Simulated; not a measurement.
Start from this file.

```
W S
1.0
     3.12776    0.00000    0.00000
    -1.56388    2.70872    0.00000
     0.00000    0.00000   17.35294
W S
3 6
Direct
  0.66667 0.33333 0.33271
  0.33333 0.66667 0.66604
  0.00000 0.00000 0.99938
  0.66667 0.33333 0.08998
  0.33333 0.66667 0.24195
  0.33333 0.66667 0.42331
  0.00000 0.00000 0.57528
  0.00000 0.00000 0.75665
  0.66667 0.33333 0.90861
```

Question: Summarise the structure in words.

Answer: Its composition is WS₂. The symmetry is that of R3m (No. 160), on a rhombohedral (trigonal R) lattice. It has 9 atoms to the cell (3 W, 6 S). Each W is bonded to six S in a trigonal prismatic arrangement at 2.39 Å. About every S there are three W in a trigonal pyramidal arrangement at 2.39 Å. Some metal-metal contacts may not be counted. The contacts within bonding distance build WS2 layers parallel to (001).

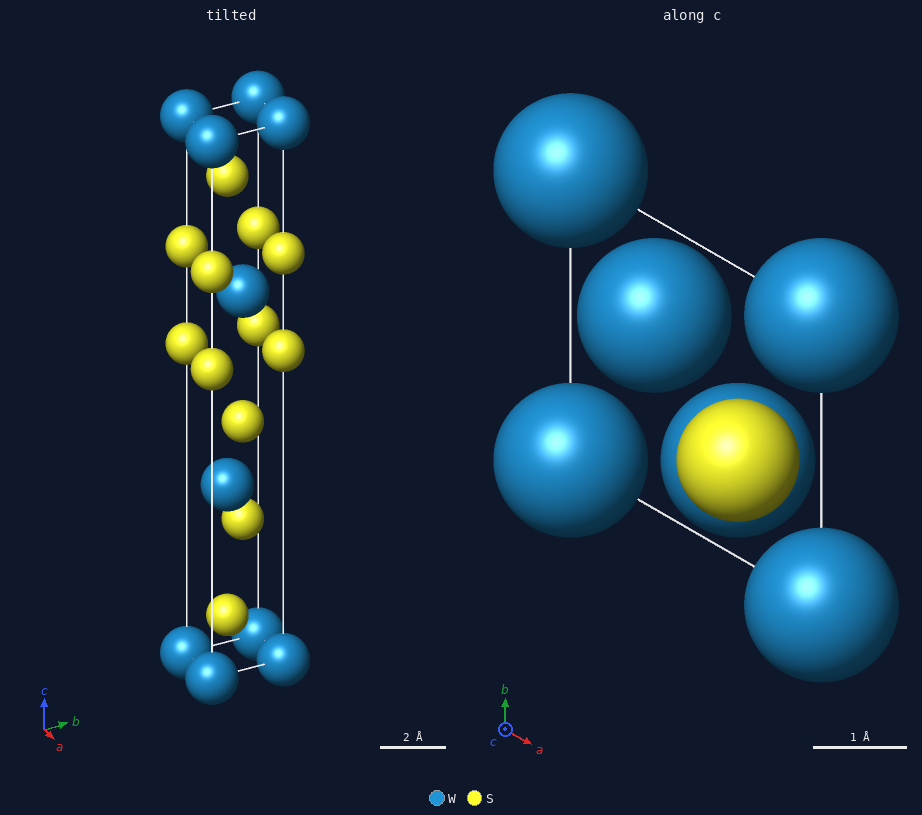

The figure gives a spheres-only picture of the atoms, viewed slightly off an axis and along the c axis. The conventional unit cell is drawn as a box.

Its origin is a structure based on an entry of the Crystallography Open Database. It was relaxed at fixed volume with the program, DFT PBE+D3(BJ), scalar-relativistic, plane waves, PAW.

At this level of theory the cell isn't at rest (compressed, at 4 GPa), so its distances can differ from those at equilibrium, the more so the softer the solid.

A run of the PBE+D3(BJ) fixed-volume relaxation behind this (3 atoms in its input) took 37 s on one thread of AMD EPYC 9R45 (Zen 5). The command was `dft run input.yaml --threads 1 --pin off --max-ram 2560MiB --backend cpu --events-out ev --progress --plain --runs-dir out`. The host was shared, and the program was a development build.
